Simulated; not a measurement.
## Geometry relaxation of IrO₂ (part 1 of 3)

- system: IrO₂ (slab, 15 atoms in the cell)
- method: DFT PBE, scalar-relativistic, plane waves, PAW, spin-polarised

The structure derives from an entry of the Crystallography Open Database. The input holds or restrains some coordinates. It belongs to a series of runs on one base structure; here: clean surface, atoms relaxed.

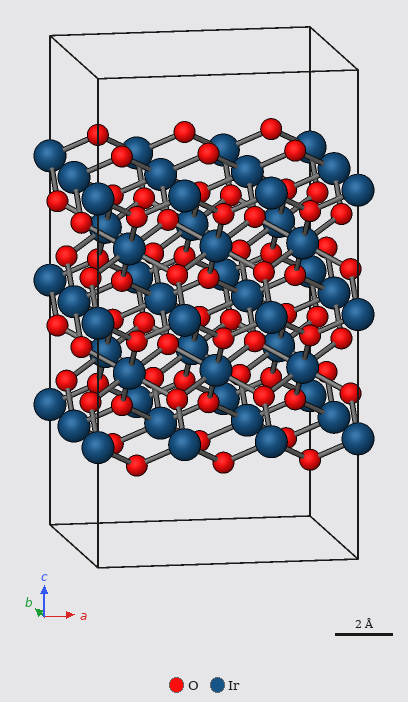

Figure 1. The starting structure (ball-and-stick view of the 3 × 2 repeat of the cell, with the vacuum cut short, seen slightly off an axis). An atom can appear more than once, as a periodic image.

### The input
```yaml
crystal:
  lattice:
    - [3.146, 0.0, 0.0]
    - [0.0, 4.499, 0.0]
    - [0.0, 0.0, 27.6986218584]
  atoms:
    - { symbol: O, position: [0.5, 0.189, 0.3068744735] }
    - { symbol: Ir, position: [0.0, 0.0, 0.3375731452], spin: 1.0 }
    - { symbol: O, position: [0.5, 0.811, 0.3682718168] }
    - { symbol: O, position: [0.0, 0.311, 0.3880878958] }
    - { symbol: Ir, position: [0.5, 0.5, 0.4187865778], spin: 1.0 }
    - { symbol: O, position: [0.0, 0.689, 0.4494852494] }
    - { symbol: O, position: [0.5, 0.189, 0.4693013284] }
    - { symbol: Ir, position: [0.0, 0.0, 0.5], spin: 1.0 }
    - { symbol: O, position: [0.5, 0.811, 0.5306986716] }
    - { symbol: O, position: [0.0, 0.311, 0.5505147506] }
    - { symbol: Ir, position: [0.5, 0.5, 0.5812134222], spin: 1.0 }
    - { symbol: O, position: [0.0, 0.689, 0.6119121042] }
    - { symbol: O, position: [0.5, 0.189, 0.6317281832] }
    - { symbol: Ir, position: [0.0, 0.0, 0.6624268548], spin: 1.0 }
    - { symbol: O, position: [0.5, 0.811, 0.6931255265] }
basis:
  ecutwfc: 420.0
  fft_grid_basis: typed
kpoints:
  mp_grid: { grid: [8, 6, 1] }
hamiltonian:
  xc: pbe
  pseudopotentials: { kind: paw }
scf:
  occupations: { method: gaussian, width: 0.05 }
output:
  forces: true
  eigenvalues: true
  populations: true
efield:
  axis: 3
  dipole_correction: true
  ramp_width: 0.04
magnetization:
  spin_polarized: true
relax:
  adjacent_minimum: "off"
  f_tol: 0.04
  max_steps: 40
  constraints: [{ sites: [0, 1, 2, 3, 4, 5, 6] }]
```

Run on 2 threads of AMD EPYC (Zen 3), 64 GiB of memory available, shared host.

Run as:
```bash
dft run input.yaml --threads 2 --pin off --max-ram 4423MiB --backend cpu --events-out ev --progress --plain --runs-dir out
```

### Log
```
Engine: dft, x86_64-unknown-linux-gnu
Pseudopotentials: kind: paw
Pseudopotential: O, paw, valence charge 6, recommended cutoff 420 eV (normal), O.paw
Pseudopotential: Ir, paw, valence charge 17, recommended cutoff 420 eV (normal), Ir.paw
Functional definition: PBE
  parameter kappa = 0.804
  parameter beta = 0.06672455060314922
  exchange = pbe_x(kappa = kappa, mu = beta*pi^2/3)
  correlation = pbe_c(beta = beta)
Crystal: 15 atoms, lattice volume = 392.042 Å³
Basis set: ecut = 420 eV, 7665 PW (Γ), exchange–correlation on 48×64×384 points (8 copies of the dense FFT grid, shifted against one another)
Bands: 90, of which v1, the nominal top of the filled ones, is band 73 counted from 1 (72 counted from 0)
Symmetry: 2 space group operations
k-points: 20 of 48 (time reversal used)
Non-local potential: O, projectors of the file, l = 0: 2, l = 1: 2, l = 2: 1
Non-local potential: Ir, projectors of the file, l = 0: 3, l = 1: 2, l = 2: 2, l = 3: 1
PAW form: soft (Blöchl's): semilocal exchange-correlation on the pseudo side does not see the compensation charge
PAW one-centre angular grid: O, 110 points (default); XC on 64 Gauss nodes
PAW one-centre angular grid: Ir, 590 points (default); XC on 64 Gauss nodes
Initial density: superposition of atomic densities (neutral atoms: chi_scale 0, normalization atom)
Starting moments: Σ|m| = 5 μB on 5 of 15 sites
Initial wavefunctions: pseudopotential atomic-orbital guess
Functional: x = pbe(κ = 0.804, μ = 0.2195149727645171), c = pbe(β = 0.06672455060314922)
SCF iter   1: F=—  HF=-65341.825246 eV  |F-HF|=—  |Δ(HF+E_count)|=         —  Δρ=6.06e-2 (↑6.06e-2 ↓4.95e-2)  dr2=4.12e1  dr2_m=3.92e-1  M=3.615 μB ∫|m|=3.805 μB  β_m=1.00  ethr=3.10e-3  p=0.000 e·Å  D=1.86e-13 V/Å  ΔV_dip=-0.00 eV  dr2_dipole=1.73e-8  V_vac-E_F(+/−)=6.53/6.53 eV  ⟨swp⟩=6.0  Hψ=13082  notcnv=0  defer=103
Mixer restart at iter 1: flushing history
efield: sawtooth ramp at fractional position 0.9800 (placed from the atoms, in the widest stretch of the axis that holds none; the zero of the levels goes with the place), width 0.0400; the density the first Hamiltonian is built on has a dipole p = 0.000 e·Å; the dipole correction subtracts the counter field D = 1.86e-13 V/Å, which shifts the + side's vacuum level by -0.00 eV against the − side's; the planar-averaged density in the ramp window peaks in size at 2.7e-7 e/Å³
preconditioner: auto → LDOS  [metal: Δε(μ)=0.009 eV  Ē_g=11.725 eV  σ=0.050 eV  W_gap=0.10  n_scr=76 (ndim 8)  ℏωp=19.2 eV  f_vac=0.548  D(μ)=8.49/eV (n_scr^D=42)]
spin=Collinear: LDOS preconditioning applied to the charge; magnetization (m = ρ↑ − ρ↓) channel mixes plain (no charge-response kernel on spin).
SCF iter   2: F=—  HF=-65337.250945 eV  |F-HF|=—  |Δ(HF+E_count)|=    4.57e0  Δρ=3.74e-2 (↑3.74e-2 ↓3.37e-2)  dr2=1.87e1  dr2_m=2.16e-2  M=3.433 μB ∫|m|=3.584 μB  β_m=0.51  ethr=3.10e-3  p=-0.000 e·Å  D=-2.93e-6 V/Å  ΔV_dip=0.00 eV  dr2_dipole=3.46e-7  V_vac-E_F(+/−)=6.17/6.17 eV  ⟨swp⟩=2.0  Hψ=5930  notcnv=0  defer=439
density mixer auto → msr1: a metal under ldos (density of states about μ 1.47 of a free-electron gas's, 76 screened modes)
SCF iter   3: F=—  HF=-65333.620016 eV  |F-HF|=—  |Δ(HF+E_count)|=    3.63e0  Δρ=1.26e-2 (↑1.13e-2 ↓1.26e-2)  dr2=6.17e-1  dr2_m=2.18e-1  M=2.783 μB ∫|m|=2.930 μB  β_m=0.72  ethr=3.10e-3  p=-0.000 e·Å  D=-8.83e-6 V/Å  ΔV_dip=0.00 eV  dr2_dipole=2.35e-6  V_vac-E_F(+/−)=5.83/5.83 eV  ⟨swp⟩=2.4  Hψ=6236  notcnv=0  defer=438
SCF iter   4: F=—  HF=-65334.143241 eV  |F-HF|=—  |Δ(HF+E_count)|=   5.23e-1  Δρ=4.73e-3 (↑4.73e-3 ↓4.47e-3)  dr2=6.90e-2  dr2_m=5.51e-2  M=1.975 μB ∫|m|=2.071 μB  β_m=0.86  ethr=4.26e-4  p=-0.000 e·Å  D=-6.34e-6 V/Å  ΔV_dip=0.00 eV  dr2_dipole=3.46e-7  V_vac-E_F(+/−)=6.02/6.02 eV  ⟨swp⟩=2.6  Hψ=6642  notcnv=0  defer=426
SCF iter   5: F=—  HF=-65334.316437 eV  |F-HF|=—  |Δ(HF+E_count)|=         —  Δρ=5.29e-3 (↑4.94e-3 ↓5.29e-3)  dr2=1.20e-2  dr2_m=9.19e-2  M=0.767 μB ∫|m|=0.853 μB  β_m=0.86  ethr=4.76e-5  p=-0.000 e·Å  D=-3.78e-6 V/Å  ΔV_dip=0.00 eV  dr2_dipole=2.23e-9  V_vac-E_F(+/−)=5.96/5.96 eV  ⟨swp⟩=2.0  Hψ=6562  notcnv=0  defer=426
SCF iter   6: F=—  HF=-65334.314461 eV  |F-HF|=—  |Δ(HF+E_count)|=   1.98e-3  Δρ=2.10e-3 (↑1.96e-3 ↓2.10e-3)  dr2=1.19e-2  dr2_m=1.35e-2  M=0.463 μB ∫|m|=0.519 μB  β_m=0.93  ethr=8.27e-6  p=-0.000 e·Å  D=-3.45e-6 V/Å  ΔV_dip=0.00 eV  dr2_dipole=8.70e-9  V_vac-E_F(+/−)=5.96/5.96 eV  ⟨swp⟩=2.1  Hψ=6749  notcnv=0  defer=423
SCF iter   7: F=—  HF=-65334.316990 eV  |F-HF|=—  |Δ(HF+E_count)|=   2.53e-3  Δρ=8.72e-4 (↑8.72e-4 ↓6.91e-4)  dr2=3.17e-3  dr2_m=1.70e-3  M=0.211 μB ∫|m|=0.258 μB  β_m=0.97  ethr=8.24e-6  p=-0.000 e·Å  D=-5.99e-6 V/Å  ΔV_dip=0.00 eV  dr2_dipole=1.01e-8  V_vac-E_F(+/−)=5.93/5.93 eV  ⟨swp⟩=2.1  Hψ=5867  notcnv=0  defer=416
SCF iter   8: F=—  HF=-65334.317726 eV  |F-HF|=—  |Δ(HF+E_count)|=   7.36e-4  Δρ=5.11e-4 (↑5.11e-4 ↓3.92e-4)  dr2=2.02e-3  dr2_m=4.87e-4  M=0.123 μB ∫|m|=0.150 μB  β_m=0.98  ethr=2.19e-6  p=0.000 e·Å  D=4.51e-7 V/Å  ΔV_dip=-0.00 eV  dr2_dipole=2.40e-11  V_vac-E_F(+/−)=5.92/5.92 eV  ⟨swp⟩=2.2  Hψ=6544  notcnv=0  defer=398
SCF iter   9: F=—  HF=-65334.317801 eV  |F-HF|=—  |Δ(HF+E_count)|=   7.48e-5  Δρ=1.89e-4 (↑1.67e-4 ↓1.89e-4)  dr2=6.18e-4  dr2_m=3.57e-5  M=0.030 μB ∫|m|=0.035 μB  β_m=0.86  ethr=1.39e-6  p=-0.000 e·Å  D=-2.43e-8 V/Å  ΔV_dip=0.00 eV  dr2_dipole=6.28e-13  V_vac-E_F(+/−)=5.90/5.90 eV  ⟨swp⟩=2.1  Hψ=6134  notcnv=0  defer=398
SCF iter  10: F=—  HF=-65334.317781 eV  |F-HF|=—  |Δ(HF+E_count)|=   2.00e-5  Δρ=1.18e-4 (↑9.03e-5 ↓1.18e-4)  dr2=1.61e-4  dr2_m=1.72e-5  M=0.024 μB ∫|m|=0.028 μB  β_m=0.88  ethr=4.26e-7  p=0.000 e·Å  D=1.16e-7 V/Å  ΔV_dip=-0.00 eV  dr2_dipole=2.51e-11  V_vac-E_F(+/−)=5.90/5.90 eV  ⟨swp⟩=2.0  Hψ=5208  notcnv=0  defer=398
SCF iter  11: F=—  HF=-65334.317808 eV  |F-HF|=—  |Δ(HF+E_count)|=   2.66e-5  Δρ=5.72e-5 (↑5.72e-5 ↓5.36e-5)  dr2=1.16e-5  dr2_m=9.94e-6  M=0.020 μB ∫|m|=0.023 μB  β_m=0.92  ethr=1.11e-7  p=0.000 e·Å  D=1.95e-7 V/Å  ΔV_dip=-0.00 eV  dr2_dipole=1.12e-11  V_vac-E_F(+/−)=5.91/5.91 eV  ⟨swp⟩=2.0  Hψ=5445  notcnv=0  defer=398
SCF iter  12: F=—  HF=-65334.317813 eV  |F-HF|=—  |Δ(HF+E_count)|=   5.54e-6  Δρ=2.40e-5 (↑2.40e-5 ↓2.25e-5)  dr2=1.43e-6  dr2_m=1.60e-6  M=0.008 μB ∫|m|=0.009 μB  β_m=0.96  ethr=8.03e-9  p=-0.000 e·Å  D=-4.76e-8 V/Å  ΔV_dip=0.00 eV  dr2_dipole=2.45e-12  V_vac-E_F(+/−)=5.91/5.91 eV  ⟨swp⟩=3.3  Hψ=7861  notcnv=0  defer=398
SCF iter  13: F=—  HF=-65334.317817 eV  |F-HF|=—  |Δ(HF+E_count)|=   4.04e-6  Δρ=6.82e-6 (↑5.89e-6 ↓6.82e-6)  dr2=6.16e-7  dr2_m=3.36e-8  M=0.001 μB ∫|m|=0.001 μB  β_m=0.87  ethr=9.87e-10  p=0.000 e·Å  D=1.05e-7 V/Å  ΔV_dip=-0.00 eV  dr2_dipole=5.36e-12  V_vac-E_F(+/−)=5.91/5.91 eV  ⟨swp⟩=2.9  Hψ=7176  notcnv=0  defer=398
SCF iter  14: F=-65334.317817 eV  HF=-65334.317818 eV  |F-HF|=1.25e-7  |Δ(HF+E_count)|=   4.84e-7  Δρ=2.61e-6 (↑2.31e-6 ↓2.61e-6)  dr2=2.83e-7  dr2_m=2.74e-9  M=0.000 μB ∫|m|=0.000 μB  ethr=4.25e-10  p=-0.000 e·Å  D=-1.19e-8 V/Å  ΔV_dip=0.00 eV  dr2_dipole=2.00e-21  V_vac-E_F(+/−)=5.91/5.91 eV  ⟨swp⟩=11.6  Hψ=15497  notcnv=0
WARN: the starting moments were not kept: the SCF closed with an absolute magnetisation of 3.0e-4 μB, where they sum to 5 μB in size (5 sites). That is at most 0.1 of that sum. Measured as dr2_m measures the in/out step, that magnetisation stands 9.1e-9 eV from none, at or under the dr2_threshold of 4.0e-5 eV: it is no larger than a step whose dr2_m would equal this threshold. The system may hold no moment; this SCF shows only that its start led to no more than that. To try another start: raise the starting moments (crystal.atoms[].spin, magnetization.per_species, magnetization.initial_magnetization, or on a non-collinear deck that types none of these the spinor_matrix: blocks that start its atoms; where the total moment is fixed, keep their sum and leave initial_magnetization as it is; typed ones take the place of any that the run laid by itself, positive ones on a crystal's lanthanoids without a Hubbard term where scf.initial_density.shell_occupations: [] is typed) or, if the notice of its spin-set hold's release reads "site moments contracting" or "site moments show no strong build", lengthen the hold (scf.mixing.spin_hold: { on: { confirm: 4 } }). Each may lead to a state that holds a moment. A second SCF, from the converged charge density, with the starting moments and any scf.initial_density.shell_occupations laid on it anew, would have followed, and was not run: the deck does not ask for one (magnetization.retry_lost_moments is false, the default). To let it run, set magnetization.retry_lost_moments: true and run the deck again, where that key's refused combinations let it; where memory then withholds it, that run's warning says so.
SCF 1 converged in 14 iterations: F = -65334.317817 eV  dr2 = 2.83e-7
  greatest PAW one-centre occupation: 1.000 electrons in one spin orbital (limit 2), on the Ir atom at site 7 (counted from 0), in its partial waves of l = 0
relax step   1: F+E_penalty+E_count = -65334.31781745 eV  Δ(F+E_penalty+E_count) = +0.000e0 eV  max|allowed force component| = 1.880e0 eV/Å  Δτ_max = 0.0000 Å  (14 SCF iters, dr2 threshold 4.00e-5 eV, accepted)
Initial density: handed on by an earlier stage of this run
Starting moments: Σ|m| = 5 μB on 5 of 15 sites; this step starts from the density that it was given
Initial wavefunctions: those handed on with the density
iter 1 solved again at ethr=2.02e-4 eV; its pass at ethr=3.10e-3 eV (dr2=2.93e-1 eV) is discarded
```

The PBE relaxation behind this (15 atoms in its input) took 18 min of wall time on 2 threads of AMD EPYC 7R43 (Zen 3). The machine was shared with other jobs. The program was a development build.
